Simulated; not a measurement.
**A Fermi-surface study of CaP₂Ru₂ (I4/mmm)**

Input file:

```yaml
crystal:
  lattice:
    - [-2.02329769, 2.02329769, 4.96367055]
    - [2.02329769, -2.02329769, 4.96367055]
    - [2.02329769, 2.02329769, -4.96367055]
  atoms:
    - { symbol: Ca, position: [0.0, 0.0, 0.0] }
    - { symbol: P, position: [0.6357114, 0.6357114, 0.0] }
    - { symbol: P, position: [0.3642886, 0.3642886, 0.0] }
    - { symbol: Ru, position: [0.75, 0.25, 0.5] }
    - { symbol: Ru, position: [0.25, 0.75, 0.5] }
basis:
  ecutwfc: 420
kpoints:
  mp_grid: { grid: [14, 14, 14] }
hamiltonian:
  xc: pbe
  pseudopotentials: { kind: paw }
scf:
  occupations: { method: gaussian, width: 0.05 }
output:
  forces: true
  eigenvalues: true
  eigenstates:
    nscf_kmesh: { grid: [24, 24, 24] }
    top_band: c6
    de_dk: true
    localisation: true
  stress: true
checkpoint:
  write: ck
  compress: false
  write_wavefunctions: false
  write_every: 100000
```

Run with:

```sh
dft run input.yaml --threads 2 --pin off --max-ram 5120MiB --backend cpu --events-out ev --progress --plain --runs-dir out
```

All numbers here come from DFT PBE, scalar-relativistic, plane waves, PAW; levels and slopes on a dense k mesh at the converged density. No spin polarisation. k mesh for the levels: 24×24×24. Unrelaxed database geometry (largest force 0.4 eV/Å). The cell comes from a database of computed structures, not from a measurement.

Part 1: The sheets

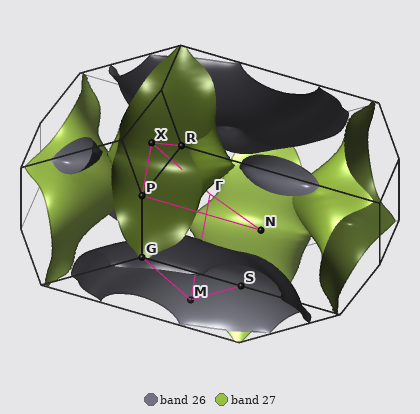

The figure shows the computed Fermi surface of this crystal. Each colour is one band. The brighter face of a sheet looks towards empty states.

> What does each sheet look like, and where are the electron and hole pockets?

Two bands cross the Fermi level; this is a three-dimensional metal.

Band 26: one hole pocket centred at M (20 % of the zone).
Band 27: one open electron tube parallel to Γ–M.
A pocket cut by a face of the zone is counted once with the part on the opposite face.

> How large are the density of states and the plasma frequency?

The density of states at the Fermi level is 1.3 states/eV per primitive cell. The intraband plasma frequencies along the cartesian axes x, y and z of the cell as given are 3.6, 3.6 and 4.6 eV.

Part 2: Speeds

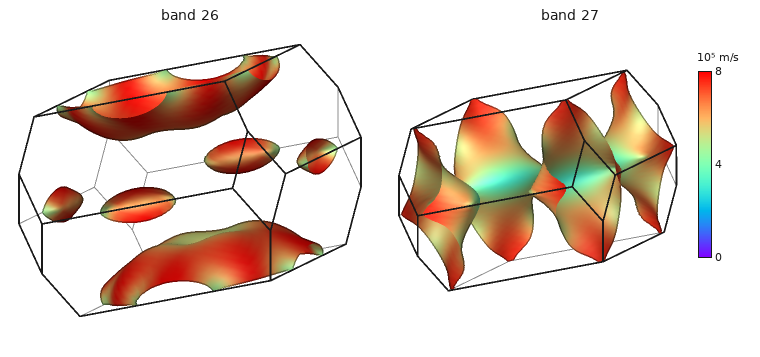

Fermi surface of this crystal, coloured by the Fermi speed.

> How fast are the electrons on each sheet?

Band 26: 5.2 to 7.8 × 10⁵ m/s over most of the sheet, 6.7 × 10⁵ m/s on average over states. Band 27: 3.5 to 7.5 × 10⁵ m/s over most of the sheet, 5.6 × 10⁵ m/s on average over states.

Part 3: Cuts and bands

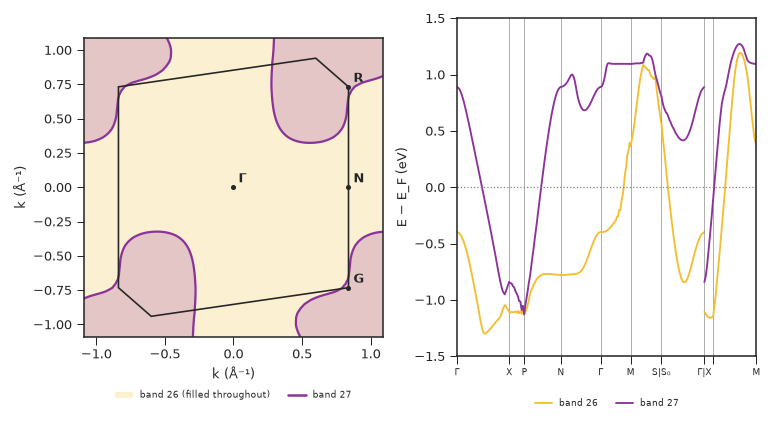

This crystal: cut through the Fermi surface in the plane through Γ, N and R, filled states shaded, and the bands that cross the Fermi level.

> For each band, read its level at the labelled points (eV from the Fermi level).

```
   band      Γ      M      X      P      N
band 26  −0.40  +0.37  −1.11  −1.13  −0.78
band 27  +0.89  +1.09  −0.84  −1.13  +0.89
```

Negative values are filled states.

Part 4: Weight on the atoms

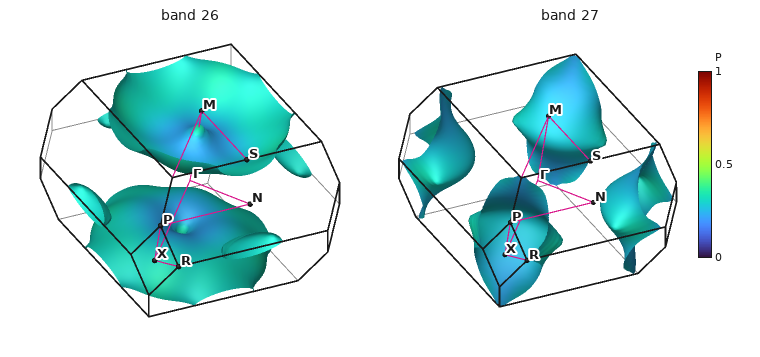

Fermi surface of this crystal, coloured by the weight of the states on P (Voronoi cells).

> How much P character do the sheets have, and what else?

Band 26: Ru (61 %), P (30 %) and Ca (9 %). Band 27: Ru (55 %), P (28 %) and Ca (17 %).

Spin-orbit coupling is left out; with Ru it can split, shift or remove sheets. Necks and pockets thinner than about two mesh steps aren't resolved, so separate pockets may in truth be joined.

The run (self-consistency and the dense mesh) took 2.7 min on 2 threads of Arm Neoverse N1, with other jobs on the host, peak memory 1.4 GiB.
